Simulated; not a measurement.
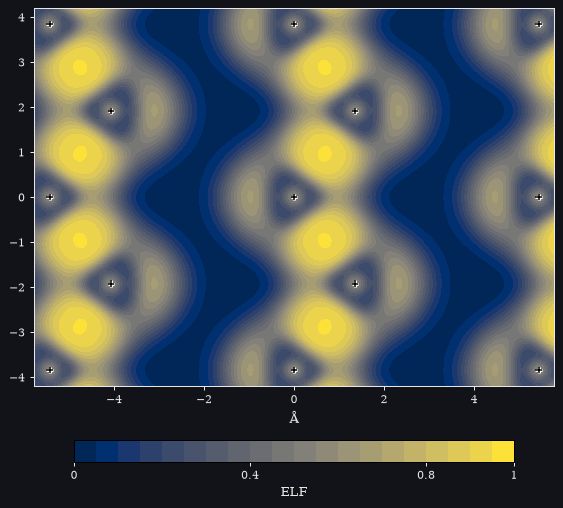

The ELF on a plane through atoms (crosses mark nuclei in the plane).

The calculation used DFT PBEsol, scalar-relativistic, plane waves, PAW.

Candidates:
A. FeSi31 (cell charge +1, with a compensating background) (cell with a defect), a = 9.41 Å, b = 9.41 Å, c = 9.41 Å, α = 109.47°, β = 109.47°, γ = 109.47°. The program warned that a starting moment wasn't kept; spin-polarised, but the moments vanished.
B. Si, a = 5.43 Å, b = 5.43 Å, c = 5.43 Å, α = 90.00°, β = 90.00°, γ = 90.00°. Space group Fd-3m; a cell that goes back to a database of computed crystals (as listed there, or changed since), not necessarily the ambient phase.
C. MnSi31 (cell charge +1, with a compensating background) (cell with a defect), a = 9.41 Å, b = 9.41 Å, c = 9.41 Å, α = 109.47°, β = 109.47°, γ = 109.47°. Spin-polarised.

### Which candidate gave the map?

Candidate B: Si on the (110) plane of the conventional cell, which holds Si. Si–Si (2.35 Å): the ELF peaks at about 0.95 between the atoms (a covalent bond).

Wall-clock times: PBEsol cell relaxation (2 atoms), 1.1 s; PBEsol relaxation (2 runs, 32 atoms), 47 to 62 s each. They ran on 4 threads of Arm Neoverse V2. The times give a sense of scale, and aren't a controlled comparison. The hosts were shared, so the times are rough. The program was a development build.
